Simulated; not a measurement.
```yaml
crystal:
  lattice:
    - [2.17900, -2.17900, 0.00000]
    - [2.17900, 2.17900, 0.00000]
    - [0.00000, 0.00000, 4.24905]
  atoms:
    - { symbol: Ta, position: [0.50000, 0.50000, 0.00000] }
    - { symbol: Ta, position: [0.00000, 0.00000, 0.50000] }
    - { symbol: N, position: [0.00000, 0.00000, 0.00000] }
    - { symbol: N, position: [0.50000, 0.50000, 0.50000] }
```

Space group I4/mmm; changed on purpose from its base cell (strain +0.000 along x and y, -0.025 along z, atoms carried along); computed pressure about 21 GPa in this cell.

Method: DFT r2SCAN, scalar-relativistic, plane waves, PAW.

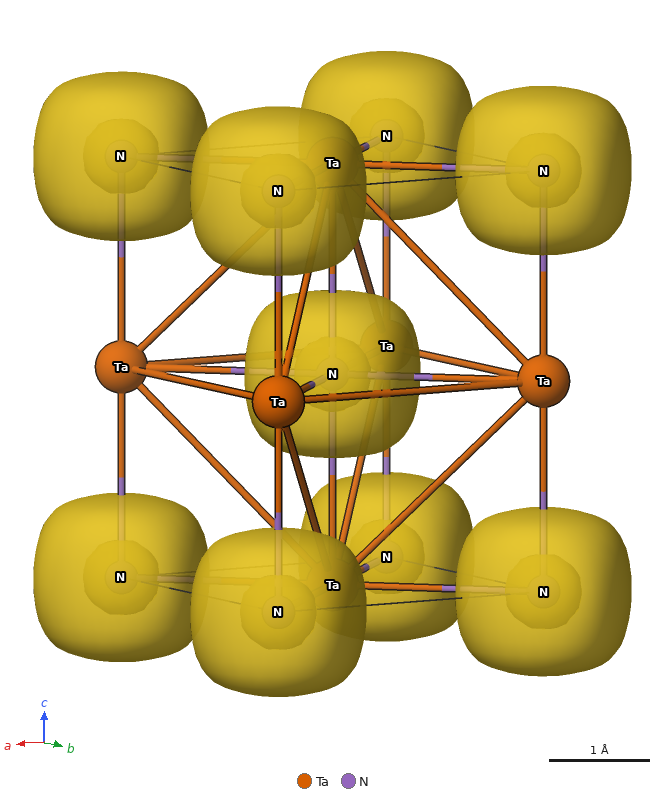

TaN. Isosurface of the electron localisation function at 0.6 (yellow), seen at an oblique angle. Core shells and regions of very low density are left out. Sticks mark near contacts.

Core electrons are frozen (PAW), and the valence fields are smoothed inside the atomic spheres.

Q: What do the ELF domains correspond to?

A: The surface consists of two regions wrapped around N (the valence shell of each), counted in one cell of 4 atoms. Regions shared between cells count once.

Values along some short contacts:
Ta–N (2.12 Å): the ELF peaks at about 0.80 in the valence shell of N, 0.6 Å from its nucleus, and is about 0.15 at the midpoint (no shared electron pair shows on this line). Ta–Ta (3.04 Å): the ELF is about 0.20 at the midpoint (no shared electron pair shows on this line).

Q: Metal or insulator at this level of theory?

A: It has no gap at the Fermi level in this calculation; for some compounds with open d or f shells that is a failure of the functional, or of the magnetic order tried, and not a property.

Timing: the r2SCAN single point behind this (2 atoms in its input) took 22 s of wall time on one thread of Intel Xeon at 2.7 GHz, with a peak memory of 0.53 GiB. Launch command: `dft run input.yaml --threads 1 --pin off --max-ram 2560MiB --backend cpu --events-out ev --progress --plain --runs-dir out`. The host was shared with other jobs. The program was a development build.
